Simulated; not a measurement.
AlCu: several calculations on one system

Part 1: Relaxation

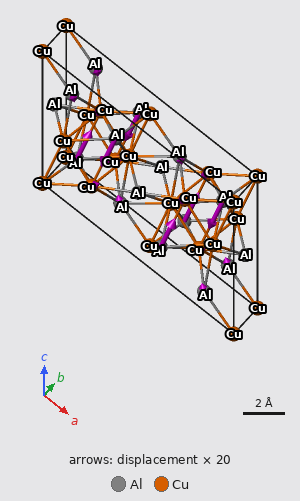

This is a relaxation of solid AlCu (set up in C2/m). The starting structure is drawn; purple arrows show the displacements (the part carried along by the change of the cell is left out), magnified 20 times.

Style: ball-and-stick. Shown: the conventional cell (2 times the calculation's cell), from a free direction. Lengths and directions refer to the drawn axes.

Level of theory: DFT PBE, scalar-relativistic, plane waves, PAW.

Input file:
```yaml
crystal:
  lattice:
    - [6.0326693261, -2.0525, 0.0]
    - [6.0326693261, 2.0525, 0.0]
    - [-3.9605040429, 0.0, 5.6660371475]
  atoms:
    - { symbol: Al, position: [0.5, 0.5, 0.5] }
    - { symbol: Al, position: [0.155, 0.155, 0.853] }
    - { symbol: Al, position: [0.845, 0.845, 0.147] }
    - { symbol: Al, position: [0.382, 0.382, 0.777] }
    - { symbol: Al, position: [0.618, 0.618, 0.223] }
    - { symbol: Cu, position: [0.0, 0.0, 0.0] }
    - { symbol: Cu, position: [0.256, 0.256, 0.272] }
    - { symbol: Cu, position: [0.744, 0.744, 0.728] }
    - { symbol: Cu, position: [0.109, 0.109, 0.446] }
    - { symbol: Cu, position: [0.891, 0.891, 0.554] }
basis:
  ecutwfc: 420
kpoints:
  mp_grid: { grid: [10, 10, 10] }
hamiltonian:
  xc: pbe
scf:
  occupations: { method: gaussian, width: 0.1 }
output:
  forces: true
  stress: true
  eigenvalues: true
  write_density: true
  write_potential: true
  elf: true
  volumetric_format: npy
relax:
  adjacent_minimum: "off"
  f_tol: 0.005
  max_steps: 80
  cell: { stress_tol: 0.05 }
```

Run as
```bash
dft run input.yaml --threads 4 --pin off --max-ram 10240MiB --backend cpu --events-out ev --progress --plain --runs-dir out
```

**Atoms of which element are displaced furthest, and by how much?**

Aluminium: up to 0.088 Å, against 0.023 Å for copper.

**Describe the change and its energy.**

The largest moves relative to the cell, 0.088 Å, are those of Al4 and Al5. Al5 goes roughly along [1 0 3]. By element the largest moves are Al 0.088 Å, Cu 0.023 Å. Cell: a 12.065 → 12.096 Å (+0.3 %), b 4.105 → 4.103 Å (0.0 %), c 6.913 → 6.919 Å (+0.1 %), β 125.0° → 124.8°. Volume +0.5 %. Some distances before and after: Al4–Al5 2.749 → 2.911 Å, Al4–Cu7 2.901 → 2.802 Å, Al4–Cu10 2.606 → 2.560 Å, Al4–Cu6 2.470 → 2.515 Å. The space group stays C2/m (No. 12). After 3 accepted moves (5 points after the start) the energy has fallen by 6.5 meV per atom. The largest force component goes from 0.59 to 0.00078 eV/Å. The pressure goes from 0.67 to 0.01 GPa. The line search rejected the trial step at point 3 of the run, counted from 0. The SCF was repeated once at an unchanged geometry on a basis and grid sized afresh for the cell, which shifted the energy by less than 0.05 meV per atom at most.

Part 2: Relaxation

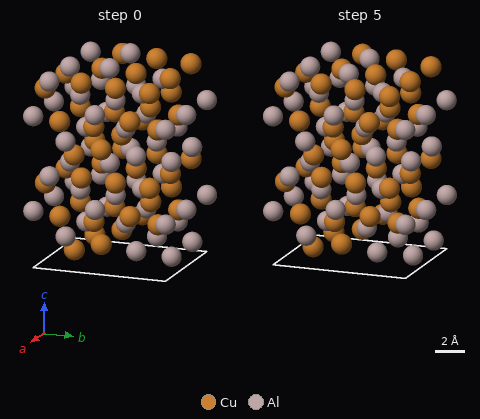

The structure of a slab of composition AlCu (cut from the C2/m phase) before (left) and after (right) a relaxation, at one scale.

The picture is a spheres-only view of the 2 × 1 repeat of the cell, outlined in the plane, without the vacuum (origin shifted), seen slightly off an axis.

Case: (1 0 -1) slab, atoms relaxed. The slab is the (1 0 -1) face of AlCu.

The calculation used DFT PBE, scalar-relativistic, plane waves, PAW.

The input:
```yaml
crystal:
  lattice:
    - [4.1032876783, 0.0, 0.0]
    - [0.0, 9.9347792752, 0.0]
    - [0.0, 0.0, 28.5170887205]
  atoms:
    - { symbol: Cu, position: [0.5, 0.6088018977, 0.2630001987] }
    - { symbol: Al, position: [0.5, 0.3440965126, 0.2707624896] }
    - { symbol: Al, position: [0.0, 0.1552486747, 0.2974927976] }
    - { symbol: Cu, position: [0.0, 0.8905432895, 0.3052550885] }
    - { symbol: Al, position: [0.0, 0.6213002351, 0.3165057802] }
    - { symbol: Cu, position: [0.5, 0.7575191068, 0.3405814458] }
    - { symbol: Al, position: [0.5, 0.9993451872, 0.3447839304] }
    - { symbol: Cu, position: [0.5, 0.4993451872, 0.3447839304] }
    - { symbol: Cu, position: [0.5, 0.2411712677, 0.348986415] }
    - { symbol: Al, position: [0.0, 0.3773901394, 0.3730620806] }
    - { symbol: Cu, position: [0.0, 0.1081470849, 0.3843127723] }
    - { symbol: Al, position: [0.0, 0.8434416998, 0.3920750632] }
    - { symbol: Al, position: [0.5, 0.6545938619, 0.4188053712] }
    - { symbol: Cu, position: [0.5, 0.3898884768, 0.4265676621] }
    - { symbol: Al, position: [0.5, 0.1206454223, 0.4378183538] }
    - { symbol: Cu, position: [0.0, 0.256864294, 0.4618940193] }
    - { symbol: Al, position: [0.0, 0.4986903745, 0.466096504] }
    - { symbol: Cu, position: [0.0, 0.9986903745, 0.466096504] }
    - { symbol: Cu, position: [0.0, 0.7405164549, 0.4702989886] }
    - { symbol: Al, position: [0.5, 0.8767353266, 0.4943746541] }
    - { symbol: Cu, position: [0.5, 0.6074922721, 0.5056253459] }
    - { symbol: Al, position: [0.5, 0.342786887, 0.5133876367] }
    - { symbol: Al, position: [0.0, 0.1539390491, 0.5401179447] }
    - { symbol: Cu, position: [0.0, 0.889233664, 0.5478802356] }
    - { symbol: Al, position: [0.0, 0.6199906095, 0.5591309273] }
    - { symbol: Cu, position: [0.5, 0.7562094812, 0.5832065929] }
    - { symbol: Al, position: [0.5, 0.9980355617, 0.5874090775] }
    - { symbol: Cu, position: [0.5, 0.4980355617, 0.5874090775] }
    - { symbol: Cu, position: [0.5, 0.2398616421, 0.5916115621] }
    - { symbol: Al, position: [0.0, 0.3760805139, 0.6156872277] }
    - { symbol: Cu, position: [0.0, 0.1068374594, 0.6269379194] }
    - { symbol: Al, position: [0.0, 0.8421320743, 0.6347002103] }
    - { symbol: Al, position: [0.5, 0.6532842363, 0.6614305183] }
    - { symbol: Cu, position: [0.5, 0.3885788512, 0.6691928092] }
    - { symbol: Al, position: [0.5, 0.1193357967, 0.6804435009] }
    - { symbol: Cu, position: [0.0, 0.2555546685, 0.7045191665] }
    - { symbol: Al, position: [0.0, 0.4973807489, 0.7087216511] }
    - { symbol: Cu, position: [0.0, 0.9973807489, 0.7087216511] }
    - { symbol: Cu, position: [0.0, 0.7392068294, 0.7129241357] }
    - { symbol: Al, position: [0.5, 0.8754257011, 0.7369998013] }
basis:
  ecutwfc: 420
kpoints:
  mp_grid: { grid: [9, 4, 1] }
hamiltonian:
  xc: pbe
scf:
  occupations: { method: gaussian, width: 0.1 }
output:
  forces: true
  eigenvalues: true
  write_density: true
  write_potential: true
  elf: true
  volumetric_format: npy
relax:
  adjacent_minimum: "off"
  f_tol: 0.02
  max_steps: 60
efield:
  axis: 3
  dipole_correction: true
  ramp_width: 0.04
```

Launched with:
```bash
dft run input.yaml --threads 4 --pin off --max-ram 10240MiB --backend cpu --events-out ev --progress --plain --runs-dir out
```

Summarise the run.

The atom that moves furthest relative to the layer's centre is Al40 (0.41 Å at 9° to the normal (−c side)). By element the largest moves are Al 0.41 Å, Cu 0.23 Å. The cell doesn't change. Among the contacts that change: Al33–Al40 3.085 → 2.755 Å, Al7–Al15 2.914 → 3.142 Å, Cu1–Al2 2.639 → 2.436 Å, Al30–Cu36 2.802 → 2.604 Å. Bond angles that change, for instance: Cu38–Al40–Cu39 145.6° → 160.2°, Al35–Al40–Cu39 107.0° → 115.2°, Al2–Cu1–Cu6 118.9° → 126.0°. The energy falls by 0.635 eV per cell of the calculation in 5 geometry steps. Largest force component: 0.83 eV/Å at the start, 0.0055 eV/Å at the end.

Part 3: A change

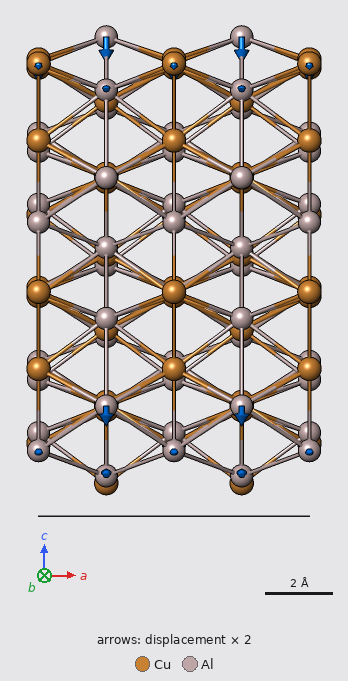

A (1 0 −1) slab of AlCu as cut from the relaxed bulk. The blue arrows show how the atoms are displaced, magnified 2 times. Style: ball-and-stick. Shown: the 2 × 1 repeat of the cell, outlined in the plane, without the vacuum, along the b axis.

Computed with DFT PBE, scalar-relativistic, plane waves, PAW. (plane-wave cutoff 420 eV; occupations gaussian; smearing width 0.1 eV; no spin polarisation) The k-mesh is chosen for each cell (9×4×10, 9×4×1).

> What was done to the structure, and with what result?

The atoms of the slab are relaxed at the bulk's in-plane cell. The surface energy (mean of the two faces) falls from 1.48 to 1.35 J/m². The top spacing, between the Al and AlCu3 planes, goes from 0.81 to 0.50 Å (−38.5 %), the bottom one (AlCu to AlCu) from 0.98 to 0.80 Å (−18.3 %). The cell stays as it was. The atom that moves furthest relative to the layer's centre is an Al atom (0.41 Å at 9° to the normal (−c side)). By element the largest moves are Al 0.41 Å, Cu 0.23 Å. Near-neighbour distances before and after: Al–Al 3.085 → 2.755 to 3.138 Å, Al–Al 2.907 → 2.784 to 3.142 Å, Al–Cu 2.639 → 2.436 to 2.710 Å, Al–Cu 2.802 → 2.604 to 2.814 Å.

Wall time of the runs, where recorded: PBE single point (2 runs, 10 to 40 atoms), 28 s to 5.9 min each; PBE relaxation (40 atoms), 37 min. They ran on 4 threads of Arm Neoverse V2. This isn't a like-for-like benchmark. The hosts were shared with other jobs. The program was a development build.
